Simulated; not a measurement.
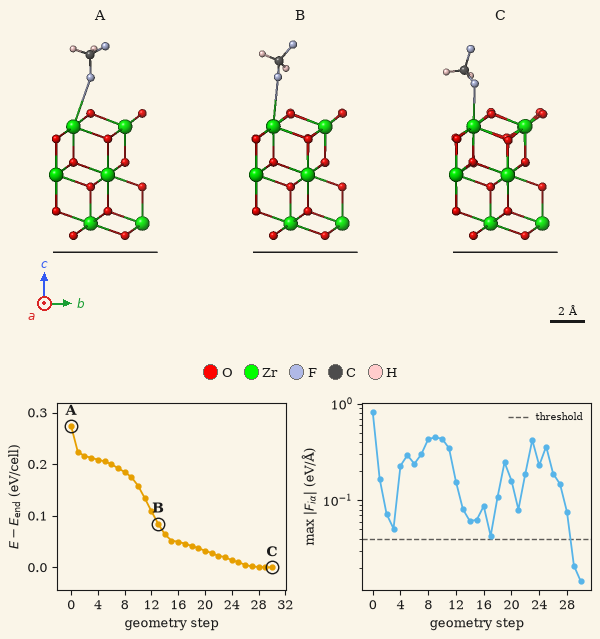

Frames of a constrained relaxation of a slab of composition Zr12H2CO24F2 (cut from the Fm-3m phase), marked on the history of the run. The picture is a ball-and-stick view of the cell of the calculation, outlined in the plane, without the vacuum (origin shifted), seen along the a axis.

Case: 1 CH2F2 a cell, donor, over a bridge O-O site. The slab is the (1 1 1) face of ZrO2 with CH2F2 on it. 16 atoms are held fixed.

Computed with DFT PBE+D3(BJ), scalar-relativistic, plane waves, PAW.

The input:
```yaml
crystal:
  lattice:
    - [7.194902516, 0.0, 0.0]
    - [-3.597451258, 6.2309683566, 0.0]
    - [0.0, 0.0, 27.2335666305]
  atoms:
    - { symbol: O, position: [0.5, 0.5, 0.2937551334] }
    - { symbol: O, position: [0.5, 0.0, 0.2937551334] }
    - { symbol: O, position: [0.0, 0.5, 0.2937551334] }
    - { symbol: O, position: [0.0, 0.0, 0.2937551334] }
    - { symbol: Zr, position: [0.3333333333, 0.1666666667, 0.3207191619] }
    - { symbol: Zr, position: [0.3333333333, 0.6666666667, 0.3207191619] }
    - { symbol: Zr, position: [0.8333333333, 0.1666666667, 0.3207191619] }
    - { symbol: Zr, position: [0.8333333333, 0.6666666667, 0.3207191619] }
    - { symbol: O, position: [0.6666666667, 0.3333333333, 0.3476831902] }
    - { symbol: O, position: [0.6666666667, 0.8333333333, 0.3476831902] }
    - { symbol: O, position: [0.1666666667, 0.3333333333, 0.3476831902] }
    - { symbol: O, position: [0.1666666667, 0.8333333333, 0.3476831902] }
    - { symbol: O, position: [0.8333333333, 0.6666666667, 0.4016112469] }
    - { symbol: O, position: [0.8333333333, 0.1666666667, 0.4016112469] }
    - { symbol: O, position: [0.3333333333, 0.6666666667, 0.4016112469] }
    - { symbol: O, position: [0.3333333333, 0.1666666667, 0.4016112469] }
    - { symbol: Zr, position: [0.6666666667, 0.3333333333, 0.4283234853] }
    - { symbol: Zr, position: [0.6666666667, 0.8333333333, 0.4283234853] }
    - { symbol: Zr, position: [0.1666666667, 0.3333333333, 0.4283234853] }
    - { symbol: Zr, position: [0.1666666667, 0.8333333333, 0.4283234853] }
    - { symbol: O, position: [0.0, 0.5, 0.4557359937] }
    - { symbol: O, position: [0.0, 0.0, 0.4557359937] }
    - { symbol: O, position: [0.5, 0.5, 0.4557359937] }
    - { symbol: O, position: [0.5, 0.0, 0.4557359937] }
    - { symbol: O, position: [0.1666666667, 0.8333333333, 0.5077302447] }
    - { symbol: O, position: [0.1666666667, 0.3333333333, 0.5077302447] }
    - { symbol: O, position: [0.6666666667, 0.8333333333, 0.5077302447] }
    - { symbol: O, position: [0.6666666667, 0.3333333333, 0.5077302447] }
    - { symbol: Zr, position: [0.0, 0.5, 0.5348707005] }
    - { symbol: Zr, position: [0.0, 0.0, 0.5348707005] }
    - { symbol: Zr, position: [0.5, 0.5, 0.5348707005] }
    - { symbol: Zr, position: [0.5, 0.0, 0.5348707005] }
    - { symbol: O, position: [0.3333333333, 0.6666666667, 0.5642072904] }
    - { symbol: O, position: [0.3333333333, 0.1666666667, 0.5642072904] }
    - { symbol: O, position: [0.8333333333, 0.6666666667, 0.5642072904] }
    - { symbol: O, position: [0.8333333333, 0.1666666667, 0.5642072904] }
    - { symbol: F, position: [0.0833333333, 0.6666666667, 0.6435211764] }
    - { symbol: C, position: [0.0752198011, 0.6605678488, 0.6942122967] }
    - { symbol: F, position: [0.2731190806, 0.8092662663, 0.7129318425] }
    - { symbol: H, position: [0.0330240099, 0.4977759105, 0.707049396] }
    - { symbol: H, position: [-0.0480295582, 0.699056641, 0.707049396] }
basis:
  ecutwfc: 420
kpoints:
  mp_grid: { grid: [3, 3, 1] }
hamiltonian:
  xc: pbe
  dispersion: d3bj
scf:
  occupations: { method: gaussian, width: 0.05 }
output:
  forces: true
  eigenvalues: true
  write_density: true
  write_potential: true
  elf: true
  volumetric_format: npy
relax:
  adjacent_minimum: "off"
  f_tol: 0.04
  max_steps: 100
  constraints: [{ sites: [0, 1, 2, 3, 4, 5, 6, 7, 8, 9, 10, 11, 12, 13, 14, 15] }]
efield:
  axis: 3
  dipole_correction: true
  ramp_width: 0.04
```

Launched with:
```bash
dft run input.yaml --threads 4 --pin off --max-ram 10240MiB --backend cpu --events-out ev --progress --plain --runs-dir out
```

**Describe the path.**

The energy falls by 0.274 eV per cell of the calculation in 30 geometry steps. The largest force component left free by the constraints goes from 0.83 to 0.014 eV/Å. The atom that moves furthest is F39 (2.54 Å within the plane). Largest moves by element: F 2.54 Å, H 2.32 Å, C 1.97 Å, O 0.17 Å, Zr 0.08 Å. The lattice vectors keep their values. Near-neighbour distances that change, for instance: Zr29–F37 3.136 → 2.596 Å, Zr29–O35 2.225 → 2.401 Å, Zr29–O36 2.225 → 2.384 Å, Zr30–O34 2.225 → 2.352 Å. Bond angles that change, for instance: H40–C38–H41 109.5° → 115.2°, Zr31–O33–Zr32 107.9° → 112.6°, Zr29–O36–Zr30 107.9° → 103.1°. From step 0 to 13: F and H atoms move most (1.38 Å), energy −0.189 eV per cell of the calculation. From step 13 to 30: H40 moves most (1.47 Å), energy −84.8 meV per cell of the calculation.

```
step  E − E(0), meV/atom  largest force component, eV/Å
   0                0.00                         0.8252
   1               -1.22                         0.1666
   2               -1.42                         0.0719
   3               -1.50                         0.0508
   4               -1.60                         0.2276
   5               -1.67                         0.2929
   6               -1.80                         0.2383
   7               -2.00                         0.2992
   8               -2.18                         0.4292
   9               -2.42                         0.4486
  10               -2.82                         0.4340
  11               -3.41                         0.3457
  12               -4.03                         0.1553
  13               -4.62                         0.0807
  14               -5.12                         0.0607
  15               -5.42                         0.0626
  16               -5.48                         0.0870
  17               -5.57                         0.0426
  18               -5.67                         0.1082
  19               -5.77                         0.2469
  21               -6.00                         0.0800
  22               -6.14                         0.1887
  23               -6.20                         0.4207
  24               -6.36                         0.2292
  25               -6.43                         0.3603
  26               -6.57                         0.1891
  27               -6.64                         0.1468
  28               -6.67                         0.0757
  29               -6.68                         0.0210
  30               -6.69                         0.0144
```

Limits of the set-up: the periodic images lie only 7.2 Å apart, so the values are limited by the cell's size.

The PBE+D3(BJ) relaxation behind this (41 atoms in its input) took 18 min (wall time) on 4 threads of Intel Xeon Platinum 8488C (Sapphire Rapids), with a peak memory of 4.6 GiB. The host was shared with other jobs. The program was a development build.
